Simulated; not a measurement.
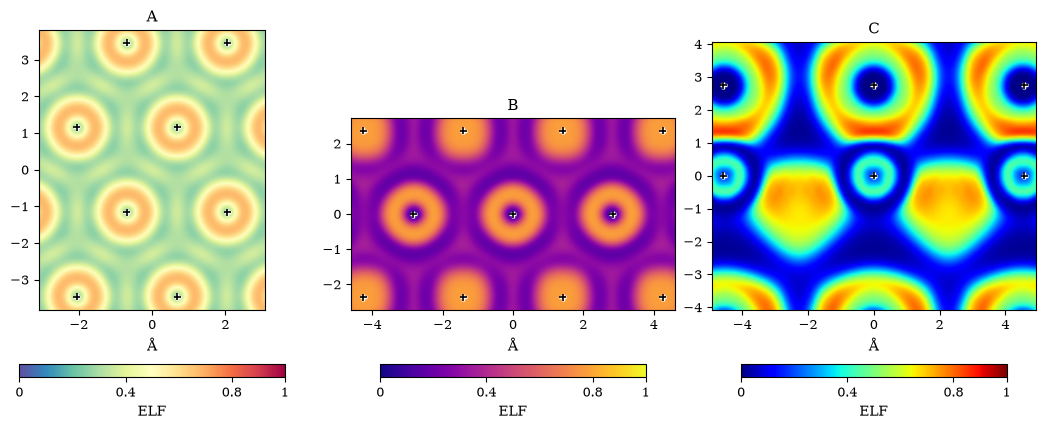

The ELF of 3 systems, each on a plane through atoms (crosses mark nuclei in the plane).

Computed with an electronic-structure code, DFT, PBEsol, PAW with the program's default frozen-core files, scalar-relativistic.

System 1: Ir, the (011̄) plane of the conventional cell. Space group R-3m; changed on purpose from its base cell (equal xy, yz and zx shear strains of -2 %, PAW files); computed pressure about −2 GPa in this cell; computed without spin polarisation.

```
CELL_PARAMETERS angstrom
1.93890 0.00000 -1.93890
-1.93890 1.93890 0.00000
3.76261 3.76261 3.76261
ATOMIC_POSITIONS crystal
Ir 0.00000 0.00000 0.00000
Ir 0.66667 0.33333 0.33333
Ir 0.33333 0.66667 0.66667
```

System 2: NbRh, the (101̄) plane of the conventional cell. Space group P4/mmm; computed without spin polarisation.

```
Nb Rh
1.0
     2.83249    0.00000    0.00000
     0.00000    2.83249    0.00000
     0.00000    0.00000    3.79626
Nb Rh
1 1
Direct
  0.00000 0.00000 0.00000
  0.50000 0.50000 0.50000
```

System 3: MgTe, the (010) plane of the conventional cell. Space group P6₃mc.

```yaml
crystal:
  lattice:
    - [4.57007, 0.00000, 0.00000]
    - [-2.28503, 3.95780, 0.00000]
    - [0.00000, 0.00000, 7.44397]
  atoms:
    - { symbol: Mg, position: [0.33333, 0.66667, 0.00000] }
    - { symbol: Mg, position: [0.66667, 0.33333, 0.50000] }
    - { symbol: Te, position: [0.33333, 0.66667, 0.37000] }
    - { symbol: Te, position: [0.66667, 0.33333, 0.87000] }
```

Match each panel to its system.

Panel A is system 1, Ir: the plane holds Ir. Ir–Ir (2.69 Å): the ELF is about 0.35 at the midpoint. Panel B is system 2, NbRh: the plane holds Nb and Rh. Nb–Rh (2.76 Å): the ELF is about 0.25 at the midpoint; no localised pair shows between them. Panel C is system 3, MgTe: the plane holds Mg and Te. Mg–Te (2.75 Å): the ELF peaks at about 0.85 in the valence shell of Te, 1.4 Å from its nucleus, and is about 0.85 at the midpoint.

Time and hardware: 3 timed runs behind this needed 3 to 9.4 s of wall time each, on one thread of Intel Xeon 6975P-C (Granite Rapids). Launch command of the longest: `dft run input.yaml --threads 1 --pin off --max-ram 6144MiB --backend cpu --events-out ev --progress --plain --runs-dir out`. The hosts were shared, and the program was a development build.
